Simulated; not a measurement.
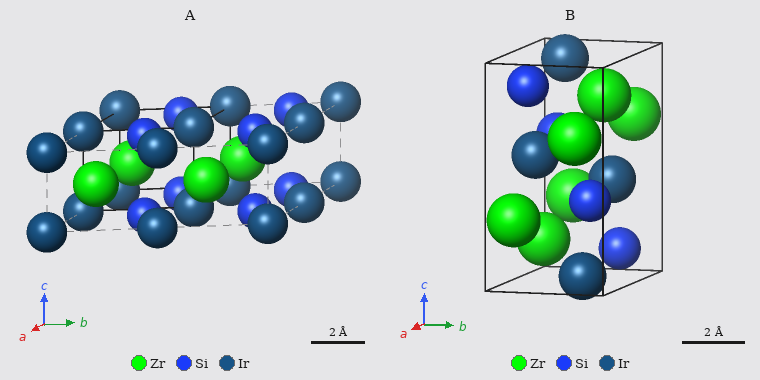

Two structures of ZrSiIr, each relaxed to rest (conventional cells in solid outline, small ones repeated, not to one scale). Method: DFT PBE, scalar-relativistic, plane waves, PAW, without spin polarisation.

What structure does each panel show?

A: 3 atoms a cell on a primitive hexagonal lattice, P-6m2. B: 12 atoms a cell on a primitive orthorhombic lattice, Pnma.

Which form lies lower?

B is lower, by 179 meV/atom at this level of theory (energies at zero smearing). Volumes: A 16.4, B 16.2 Å³/atom.

One or both may be structure types tried for this composition rather than known phases.

Of two timed runs behind this (inputs of 3 to 12 atoms), the shorter took 1.9 min of wall time and the longer 5.7 min, on one thread of Intel Xeon at 2.7 GHz. The hosts were shared with other jobs. The program was a development build.
